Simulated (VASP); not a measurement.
```cif
data_structure
_symmetry_space_group_name_H-M 'P 1'
_symmetry_Int_Tables_number 1
_cell_length_a 2.7943
_cell_length_b 5.2010
_cell_length_c 2.6982
_cell_angle_alpha 90.000
_cell_angle_beta 90.000
_cell_angle_gamma 90.000
_cell_volume 39.21
loop_
_atom_site_label
_atom_site_type_symbol
_atom_site_fract_x
_atom_site_fract_y
_atom_site_fract_z
_atom_site_occupancy
Ge1 Ge 0.00000 0.50000 0.00000 1
Ge2 Ge 0.50000 0.00000 0.00000 1
```

Space group Cmmm; a structure from a database of computed crystals, not necessarily the ambient phase.

All numbers below come from Kohn-Sham DFT of a periodic cell, PBE, VASP PAW PBE potentials, gw, light in VASP.

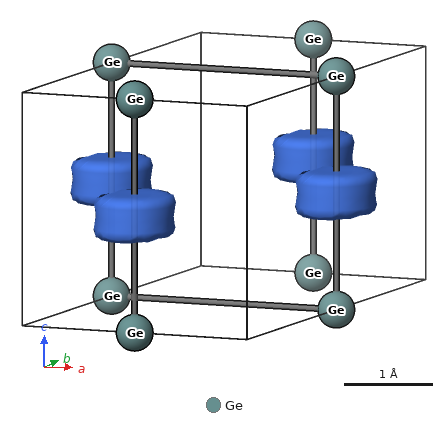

Ge. Isosurface of the electron localisation function at 0.55 (blue), seen slightly off an axis. Core shells and regions of very low density are left out. Sticks mark near contacts.

What do the ELF domains correspond to?

The surface consists of two regions between bonded Ge–Ge atoms (shared pairs), counted in one cell of 2 atoms. Regions shared between cells count once.

Values along the shortest contacts:
Ge–Ge (2.70 Å): the ELF peaks at about 0.65 between the atoms. Ge–Ge (2.79 Å): the ELF is about 0.50 at the midpoint.

Time and hardware: the PBE single point behind this took 3.5 s (wall time) on one MPI rank of Intel Xeon Platinum 8488C (Sapphire Rapids). Command: `mpirun -np 1 vasp_std > vasp.out`. The host was shared, so the time is rough.
